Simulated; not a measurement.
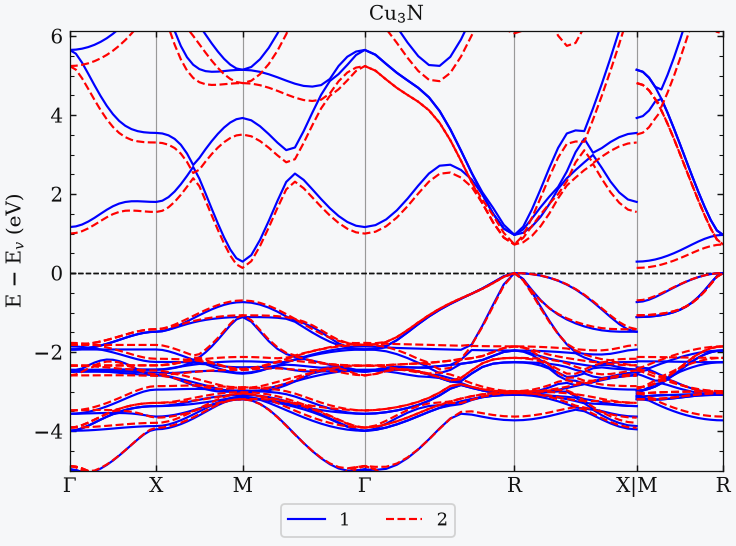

Band structures of Cu3N, space group Pm-3m (No. 221), 4 atoms in the cell (cubic a = 3.807 Å), by two methods on the same cell. Each is counted from its own valence-band top.

### Which curve is which? The methods: r2SCAN, PBEsol.

1 is r2SCAN; 2 is PBEsol. r2SCAN gives a gap of 0.29 eV along the path and PBEsol gives a gap of 0.13 eV along the path.

Settings. r2SCAN: built-in PAW, no spin polarisation, no spin-orbit coupling, 7×7×7 k mesh, 500 eV cutoff, Fermi-Dirac smearing of 0.05 eV. PBEsol: built-in PAW, no spin polarisation, no spin-orbit coupling, 7×7×7 k mesh, 420 eV cutoff, Fermi-Dirac smearing of 0.05 eV.

The cell is at −4 GPa in PBEsol and −2 GPa in r2SCAN. The PAW data sets were made with another functional. LDA, GGA and most meta-GGA functionals understate gaps.

Wall times with 4 atoms in the input: PBEsol band structure, 7.7 s; r2SCAN band structure, 15 s. They ran on 2 threads of Intel Xeon at 2.5 GHz (Skylake/Cascade Lake). The times give a sense of scale, and aren't a controlled comparison. The hosts were shared, and the program was a development build.
